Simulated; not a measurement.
**WSe2: geometry relaxation (part 2 of 2)**

The same run, continued: WSe2 (3 atoms in the cell); DFT PBE, scalar-relativistic, plane waves, PAW, no spin polarisation; cutoff 420 eV, 12×12×2 k-mesh, Gaussian smearing of 0.02 eV. The structure derives from a Materials Project entry.

Geometry of the input (Å; fractional positions):
```
3.3179  0.0000  0.0000
-1.6590  2.8734  0.0000
0.0000  0.0000  16.6581
W  0.0000  0.0000  0.0000
Se 0.3333  0.6667  0.0998
Se 0.3333  0.6667  0.9002
```

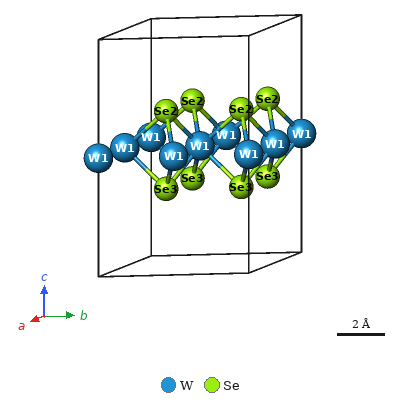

The geometry at step 2 of the log (ball-and-stick view of the 2 × 2 repeat of the cell, with the vacuum cut short, seen slightly off an axis; atoms are numbered from 1 in the order of the input).

**What the program printed, continued**
```
relax step   3: F+E_penalty+E_count = -21324.65910841 eV  Δ(F+E_penalty+E_count) = -4.897e-3 eV  max|allowed force component| = 9.575e-3 eV/Å  Δτ_max = 0.0167 Å  P = -0.033 GPa  Ω = 159.075 Å³  energy of the carried Pulay correction = -1.791e-5 eV  (11 SCF iters, accepted)
Crystal: 3 atoms, lattice volume = 158.984 Å³
iter 1 solved again at ethr=1.92e-8 eV; its pass at ethr=3.10e-3 eV (dr2=8.84e-6 eV) is discarded
SCF iter   1: F=—  HF=-21324.659188 eV  |F-HF|=—  |Δ(HF+E_count)|=         —  Δρ=3.40e-5  dr2=8.32e-6  ethr=1.92e-8  ⟨swp⟩=3.0  Hψ=5575  notcnv=0
preconditioner: auto → Resta (q_TF=auto, 2.219 Å⁻¹)  ε∞=3.1  [insulator: Δε(μ)=1.551 eV  Ē_g=8.704 eV  σ=0.020 eV  W_gap=1.00  n_scr=28 (ndim 8)  ℏωp=12.5 eV  f_vac=0.603  D(μ)=0.00/eV (n_scr^D=0)  ε∞_Penn≈3.1  vacuum switching on, ρ_ref=5.5e-3 e/Å³]
SCF iter   2: F=—  HF=-21324.659179 eV  |F-HF|=—  |Δ(HF+E_count)|=   8.92e-6  Δρ=2.77e-5  dr2=2.96e-6  ethr=1.81e-8  ⟨swp⟩=2.0  Hψ=1316  notcnv=0
SCF iter   3: F=—  HF=-21324.659125 eV  |F-HF|=—  |Δ(HF+E_count)|=   5.35e-5  Δρ=7.21e-6  dr2=1.14e-7  ethr=6.43e-9  ⟨swp⟩=2.0  Hψ=1193  notcnv=0
SCF iter   4: F=—  HF=-21324.659125 eV  |F-HF|=—  |Δ(HF+E_count)|=   2.06e-9  Δρ=1.73e-6  dr2=6.39e-9  ethr=2.48e-10  ⟨swp⟩=2.0  Hψ=1406  notcnv=0
SCF iter   5: F=-21324.659125 eV  HF=-21324.659125 eV  |F-HF|=3.35e-10  |Δ(HF+E_count)|=   1.40e-9  Δρ=6.35e-7  dr2=4.66e-10  ethr=1.25e-11  ⟨swp⟩=9.2  Hψ=6471  notcnv=0
SCF 4 converged in 5 iterations: F = -21324.659125 eV  dr2 = 4.66e-10
relax step   4: F+E_penalty+E_count = -21324.65912516 eV  Δ(F+E_penalty+E_count) = -1.675e-5 eV  max|allowed force component| = 4.136e-4 eV/Å  Δτ_max = 0.0002 Å  P = +0.001 GPa  Ω = 158.984 Å³  energy of the carried Pulay correction = -1.161e-5 eV  (5 SCF iters, dr2 threshold 5.73e-9 eV, accepted)
Initial wavefunctions: pseudopotential atomic-orbital guess (no wavefunctions were taken with the density)
iter 1 solved again at ethr=7.95e-8 eV; its pass at ethr=3.10e-3 eV (dr2=3.66e-5 eV) is discarded
SCF iter   1: F=—  HF=-21324.659202 eV  |F-HF|=—  |Δ(HF+E_count)|=         —  Δρ=1.53e-6  dr2=1.74e-9  ethr=7.95e-8  ⟨swp⟩=5.1  Hψ=8506  notcnv=0
eigensolver tolerance schedule: the retry pair's looser diagonalisation over-reported the residual by 20984.98 of it (diagonalisation noise at 1.17 of the residual, at the tolerance the schedule requests for it); recorded, not acted on — ethr = c·dr2/N_el stays at c = 1.0e-1
preconditioner: auto → Resta (q_TF=auto, 2.219 Å⁻¹)  ε∞=3.1  [insulator: Δε(μ)=1.551 eV  Ē_g=8.705 eV  σ=0.020 eV  W_gap=1.00  n_scr=28 (ndim 8)  ℏωp=12.5 eV  f_vac=0.603  D(μ)=0.00/eV (n_scr^D=0)  ε∞_Penn≈3.1  vacuum switching on, ρ_ref=5.5e-3 e/Å³]
SCF iter   2: F=—  HF=-21324.659136 eV  |F-HF|=—  |Δ(HF+E_count)|=   6.51e-5  Δρ=8.68e-7  dr2=9.40e-10  ethr=3.79e-12  ⟨swp⟩=4.3  Hψ=3109  notcnv=0
SCF iter   3: F=—  HF=-21324.659136 eV  |F-HF|=—  |Δ(HF+E_count)|=  1.46e-11  Δρ=5.39e-7  dr2=2.90e-10  ethr=2.04e-12  ⟨swp⟩=2.0  Hψ=1199  notcnv=0
SCF iter   4: F=—  HF=-21324.659136 eV  |F-HF|=—  |Δ(HF+E_count)|=  1.35e-10  Δρ=3.36e-7  dr2=4.44e-10  ethr=1.00e-12  ⟨swp⟩=2.0  Hψ=1406  notcnv=0
SCF iter   5: F=-21324.659136 eV  HF=-21324.659136 eV  |F-HF|=7.28e-12  |Δ(HF+E_count)|=  5.82e-11  Δρ=9.83e-8  dr2=1.93e-11  ethr=1.00e-12  ⟨swp⟩=7.5  Hψ=6054  notcnv=0
SCF 5 converged in 5 iterations: F = -21324.659136 eV  dr2 = 1.93e-11
relax step   5: F+E_penalty+E_count = -21324.65913644 eV  Δ(F+E_penalty+E_count) = -1.128e-5 eV  max|allowed force component| = 4.185e-4 eV/Å  Δτ_max = 0.0000 Å  P = +0.001 GPa  Ω = 158.984 Å³  stress off target by 2.25e-3 GPa  SCF on the basis re-selected at this cell (its energy is not comparable with the rows above)  (5 SCF iters)
basis re-selected at this cell: Δ(F+E_penalty+E_count) = -1.128e-5 eV, ΔP = -0.000 GPa vs the last step (what re-selecting the basis moved, of the pressure what is left beyond the Pulay correction that the steps carried, after the strain that the cell walked since its last selection, with what the two solves' SCF thresholds leave and, on support functions, any second-order correction that the steps lacked; it is no measure of the basis error at this ecutwfc). This SCF's stress stands 2.25e-3 GPa from its target on what of the cell is left free (relax.cell.stress_tol is 5.00e-2 GPa) and its largest allowed force component is 4.19e-4 eV/Å (relax.f_tol is 5.00e-3 eV/Å): within both
WARN: The output density's exchange-correlation potential varies sharply where the density is thin. Do not read a vacuum level from v_tot or v_xc, or from such a field of the output density. On a cell that repeats whose density bears no net charge and no dipole along the vacuum's axis use v_es (v_loc + v_h of the components); under efield.dipole_correction with no amplitude use v_es + v_field, which holds any external_charges[].barrier, or the levels of the report's work_function block, which leave it out; under a non-zero efield.amplitude the vacuum is tilted and has no level; on a cell that repeats and bears such a dipole with no correction it is tilted too, and efield.dipole_correction with no amplitude gives each side of its ramp a level where efield: is served; in a cell that repeats whose density bears a net charge (total_charge, or a fill off its count) it is curved and has none; of a slab under crystal.periodic whose density bears no net charge use v_es, which has a level on each side, short of where the two are joined; of another it falls or rises all the way out and has none; of a slab beside external_charges read slab_vacuum_level instead, which it has where they leave it neutral. The grid or the basis barely resolves most such structure, and the values can differ between equally converged runs; as a rule a tighter scf.convergence.dr2_threshold does not remove it. Where the density itself ripples (under the LDA too) a higher basis.ecutwfc lessens it. The files hold the spikes' plane waves up to the density's cutoff. Files: v_tot_of_output_density and the like, and their columns of v_z.tsv (output.write_potential); v_xc_of_output_density and the like, and their columns of v_comp_z.tsv (output.write_potential_components). Measured: with its Gaussian average of σ = 0.25 Å subtracted twice, the exchange-correlation potential is over 0.1 eV at 153 of the grid points where the equally averaged density (valence and model cores) is under 1e-3 e/Å³, and 0.830 eV at the most among them, at an averaged density of 3.9e-8 e/Å³. The input density's (outcome.potential() and, of a run that writes arrays, v_tot and v_xc) is over 0.1 eV, so measured, at 52 points of its own thin density, 0.194 eV at the most. See output.write_potential in the manual, Limitations
SCF converged after 5 iterations
Free energy (F): -21324.659136 eV
Harris-Foulkes:  -21324.659136 eV  (|F-HF|=7.28e-12)
Internal energy: -21324.659136 eV  (E = F + TS)
E sigma→0 (E₀):  -21324.659136 eV
Fermi energy:    2.472640 eV
--- Per-component energies (eV) ---
  E_band       = -1343.985611
  E_kinetic    = 687.601997
  E_local      = -31840.829851  (includes V_loc(G=0)·N_el)
  E_nonlocal   = -1189.875146
  E_hartree    = 15561.361423
  E_xc         = -475.609423
  E_vxc        = -435.519065  (∫ρ·V_xc dr)
  E_paw        = -12385.597630  (= ΣΔE_a)
  E_vpaw       = 311.914500  (= ΣTr[D̂ρ^β])
  E_aug_tail   = -0.001244  (compensation charges beyond the density's cutoff)
  E_ewald      = 8318.290738
  E_smearing   = -0.000000  (= −TS)
  E_closure    = -0.000000  (closes the sum)
  Σ components = -21324.659136   (vs F -21324.659136, Δ=0.00e0)
--- Forces (eV/Å), atoms counted from 1 ---
  atom   1  W      0.00000000    -0.00000000    -0.00000000
  atom   2  Se    -0.00000000     0.00000000    -0.00041851
  atom   3  Se    -0.00000000     0.00000000     0.00041851
  max |Σ_I F_I| component: 1.45e-17 eV/Å
--- Stress (GPa, compression-positive) ---
        0.002252       0.000000       0.000000
       -0.000000       0.002252      -0.000000
        0.000000      -0.000000      -0.001490
  P = ⅓ Tr σ = 0.0010 GPa (0.010 kbar)
--- Band table (eV; the first three rows and the last of 38) ---
  k-point 0: bands = ["-72.3050", "-45.8274", "-45.8274", "-45.8269", "-45.8269", "-45.7948", "-45.7948", "-45.7937", "-45.7937", "-45.7815", "-45.7795", "-36.5676", "-36.4603", "-36.4603", "-12.9932", "-11.7641", "-4.4252", "-0.6392", "-0.6392", "-0.4507", "0.4647", "0.4647", "1.3747", "4.5953", "4.5953", "4.7586", "4.7586", "5.8782"]
  k-point 1: bands = ["-72.3050", "-45.8274", "-45.8274", "-45.8269", "-45.8269", "-45.7948", "-45.7948", "-45.7937", "-45.7937", "-45.7815", "-45.7795", "-36.5676", "-36.4603", "-36.4603", "-12.9932", "-11.7641", "-4.4252", "-0.6392", "-0.6392", "-0.4508", "0.4647", "0.4647", "1.3747", "4.5953", "4.5953", "4.7586", "4.7586", "5.9444"]
  k-point 2: bands = ["-72.3044", "-45.8274", "-45.8272", "-45.8270", "-45.8267", "-45.7948", "-45.7948", "-45.7938", "-45.7937", "-45.7814", "-45.7793", "-36.5647", "-36.4746", "-36.4637", "-12.8927", "-11.7135", "-4.2947", "-0.9487", "-0.6898", "-0.5415", "0.2928", "0.5090", "1.3411", "4.3283", "4.3629", "4.6282", "4.7725", "6.2073"]
  k-point 37: bands = ["-72.2950", "-45.8258", "-45.8247", "-45.8246", "-45.8245", "-45.7965", "-45.7957", "-45.7948", "-45.7947", "-45.7796", "-45.7772", "-36.6182", "-36.5943", "-36.5187", "-10.8052", "-10.6782", "-3.5950", "-3.4961", "-2.6044", "-2.0263", "-1.5562", "-0.6337", "1.6972", "3.2481", "4.5213", "5.1452", "6.5434", "7.4590"]
--- Relaxed structure (4 steps of the walk, 3 accepted, 1 SCFs on fresh bases) ---
  F+E_penalty+E_count = -21324.65913644 eV   max|allowed force component| = 4.185e-4 eV/Å   (the final SCF, on the basis selected at the relaxed cell)
  cell:  # Å, volume = 158.9839 Å³
    - [3.320082845039638, 2.888628922183976e-11, -2.5299179705293448e-20]
    - [-1.660041422544835, 2.8752760864587974, 1.2649589852837484e-20]
    - [-1.2701786179344548e-19, 0.0, 16.654236351413722]
  atoms:
    - { symbol: W, position: [3.7007434429898756e-17, 3.289549685743081e-17, -1.0847569766480408e-21] }
    - { symbol: Se, position: [0.3333333333333334, 0.6666666666666667, 0.10077577708303695] }
    - { symbol: Se, position: [0.3333333333333334, 0.6666666666666667, 0.8992242229169632] }
```

**Trajectory as extended XYZ (Å, eV, eV/Å), 5 frames, from step=1 to step=5**
```
3
Lattice="3.3179 0.0000 0.0000 -1.6590 2.8734 0.0000 0.0000 0.0000 16.6581" Properties=species:S:1:pos:R:3:forces:R:3 step=1 energy=-21324.65421 pressure_GPa=0.61
W     0.0000    0.0000    0.0000    0.0000   0.0000   0.0000
Se    0.0000    1.9156    1.6623    0.0000   0.0000   0.2921
Se    0.0000    1.9156   14.9959    0.0000   0.0000  -0.2921
3
Lattice="3.3110 0.0000 0.0000 -1.6555 2.8674 0.0000 0.0000 0.0000 16.6659" Properties=species:S:1:pos:R:3:forces:R:3 step=2 energy=-21324.64919 pressure_GPa=-0.61 accepted=F
W     0.0000    0.0000    0.0000    0.0000   0.0000   0.0000
Se    0.0000    1.9116    1.7054    0.0000   0.0000  -0.3898
Se    0.0000    1.9116   14.9605    0.0000   0.0000   0.3898
3
Lattice="3.3210 0.0000 0.0000 -1.6605 2.8761 0.0000 0.0000 0.0000 16.6544" Properties=species:S:1:pos:R:3:forces:R:3 step=3 energy=-21324.65911 pressure_GPa=-0.03
W     0.0000    0.0000    0.0000    0.0000   0.0000   0.0000
Se    0.0000    1.9174    1.6785    0.0000   0.0000  -0.0096
Se    0.0000    1.9174   14.9759    0.0000   0.0000   0.0096
3
Lattice="3.3201 0.0000 0.0000 -1.6600 2.8753 0.0000 0.0000 0.0000 16.6542" Properties=species:S:1:pos:R:3:forces:R:3 step=4 energy=-21324.65912 pressure_GPa=0.00
W     0.0000    0.0000    0.0000    0.0000   0.0000   0.0000
Se    0.0000    1.9169    1.6783    0.0000   0.0000  -0.0004
Se    0.0000    1.9169   14.9759    0.0000   0.0000   0.0004
3
Lattice="3.3201 0.0000 0.0000 -1.6600 2.8753 0.0000 0.0000 0.0000 16.6542" Properties=species:S:1:pos:R:3:forces:R:3 step=5 energy=-21324.65914 pressure_GPa=0.00
W     0.0000    0.0000    0.0000    0.0000   0.0000   0.0000
Se    0.0000    1.9169    1.6783    0.0000   0.0000  -0.0004
Se    0.0000    1.9169   14.9759    0.0000   0.0000   0.0004
```

**Key numbers**

- outcome: converged
- space group (tolerance 0.01 Å): P-6m2 (187)
- electrons treated: 46
- free energy: −21324.6591 eV
- Fermi energy: 2.473 eV
- gap on the k-point mesh: 1.55 eV
- pressure: 0.00 GPa
- final volume: 158.98 Å³
- largest force (length of the vector) at the end: under 0.001 eV/Å
- final cell: a = 3.320 Å, b = 3.320 Å, c = 16.654 Å, α = 90.00°, β = 90.00°, γ = 120.00°
- hardware: 1 thread of AMD EPYC (Zen 3), 32 GiB of memory available, shared host
- wall time: 70 s
- peak memory: 0.53 GiB

Warnings of the run: the exchange-correlation potential is rough where the density is thin. Spin–orbit coupling is left out, which matters for W.
